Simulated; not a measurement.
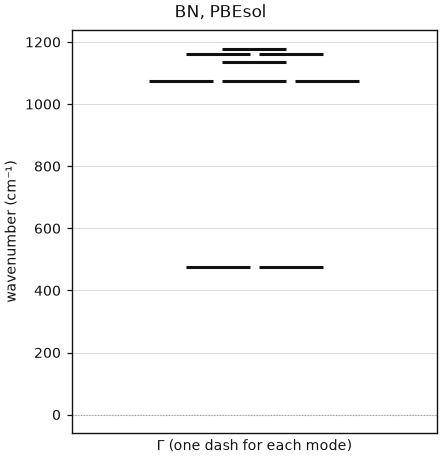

Plotted: zone-centre optical phonon frequencies (the three acoustic modes are left out) for BN, space group P6_3mc (No. 186).

The given structure:
```
CELL_PARAMETERS angstrom
2.47464 0.00000 0.00000
-1.23732 2.14310 0.00000
0.00000 0.00000 4.09650
ATOMIC_POSITIONS crystal
B 0.66667 0.33333 0.99944
B 0.33333 0.66667 0.49944
N 0.66667 0.33333 0.62556
N 0.33333 0.66667 0.12556
```

How it was computed, with an electronic-structure code: harmonic phonon frequencies at the zone centre with atoms at rest in the given cell, without the long-range term of polar modes, the three translations left out, imaginary frequencies are negative; plane waves with PAW datasets, Γ-centred k mesh. Level: PBEsol, no spin polarisation.

- wave cutoff: 420 eV
- k mesh: 12×12×6
- occupations: fixed
- pressure: 35 GPa
- phonon method: linear response

### Are there unstable modes?

No frequency is imaginary, so the structure is stable to these displacements (zone-boundary modes weren't tested here).

### Where does the highest mode lie?

The highest mode lies at 1178.9 cm⁻¹ (without the field of polar modes).

### List the optical modes with their degeneracies.

474.3 (×2), 1074.7, 1075.7 (×2), 1135.6, 1162.8 (×2), 1178.9 cm⁻¹.

A run of the PBEsol phonon calculation behind this took 74 s on one thread of Arm Neoverse V2, with a peak memory of 0.58 GiB. Command: `dft run input.yaml --threads 1 --pin off --max-ram 3072MiB --backend cpu --events-out ev --progress --plain --runs-dir out`. The host was shared, and the program was a development build.
